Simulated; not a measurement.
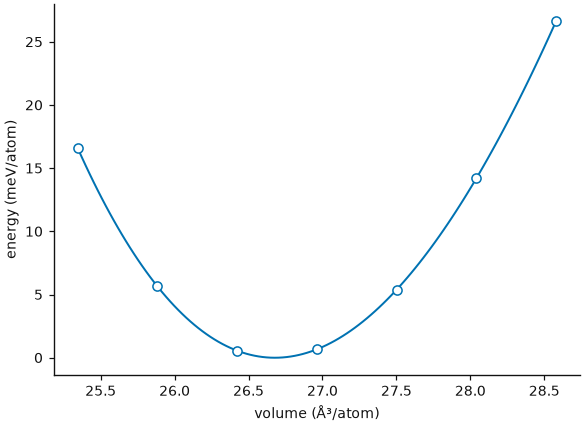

The plot gives the computed energy against volume for Sb, space group I4/mmm (No. 139).

Structure:
```yaml
crystal:
  lattice:
    - [-1.57654, 1.57654, 2.71194]
    - [1.57654, -1.57654, 2.71194]
    - [1.57654, 1.57654, -2.71194]
  atoms:
    - { symbol: Sb, position: [0.00000, 0.00000, 0.00000] }
```

Method: plane-wave DFT, no spin polarisation; energies at scaled volumes of the given cell, shape and fractions fixed, counted from the fit's minimum, third-order Birch-Murnaghan fit. Level: PBE0.

```csv
setting,value
k mesh,6×6×6
occupations,Fermi–Dirac
smearing width,0.05 eV
potentials,built-in PAW
wave cutoff,420 eV
density cutoff,1680 eV
```

This calculation gives: equilibrium volume 26.68 Å³/atom and bulk modulus 72.1 GPa.

Now the level changes from PBE0 to PBEsol. The second calculation uses k mesh 12×12×12. What happens?

The equilibrium volume falls from 26.68 to 26.44 Å³/atom (−0.9 %) and the bulk modulus falls from 72.1 to 67.9 GPa (−5.8 %).

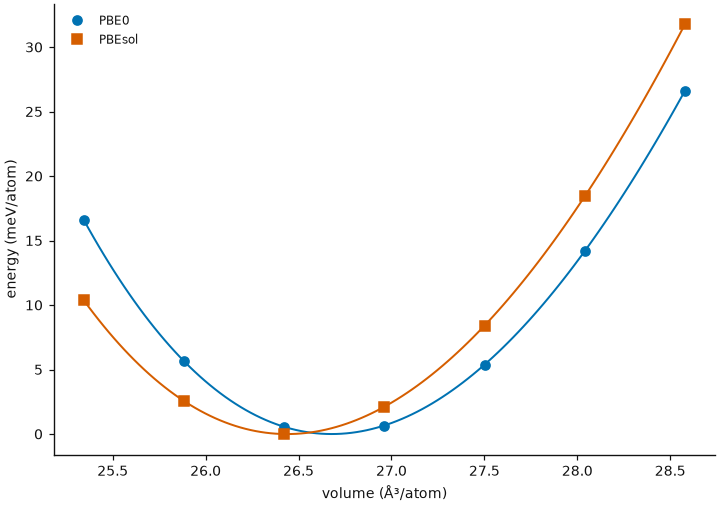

The two results together.

For PBE0, limits of the calculation: coarse k mesh; the atomic fractions, and in a volume scan the shape, are frozen while scaling, which makes layered, chain and framework solids too stiff.

For PBEsol, limits of the calculation: the atomic fractions, and in a volume scan the shape, are frozen while scaling, which makes layered, chain and framework solids too stiff.

V0 and the bulk modulus come from third-order Birch–Murnaghan fits.

Wall time of the runs: PBEsol single point (7 runs), 1.1 to 1.6 s each; PBEsol equation of state, 9.5 s; PBE0 single point (7 runs), 9.7 to 14 s each; PBE0 equation of state, 73 s. They ran on 2 threads of Intel Xeon Platinum 8488C (Sapphire Rapids). Each time covers all that its run computed. The hosts were shared, so the times are rough. The program was a development build.
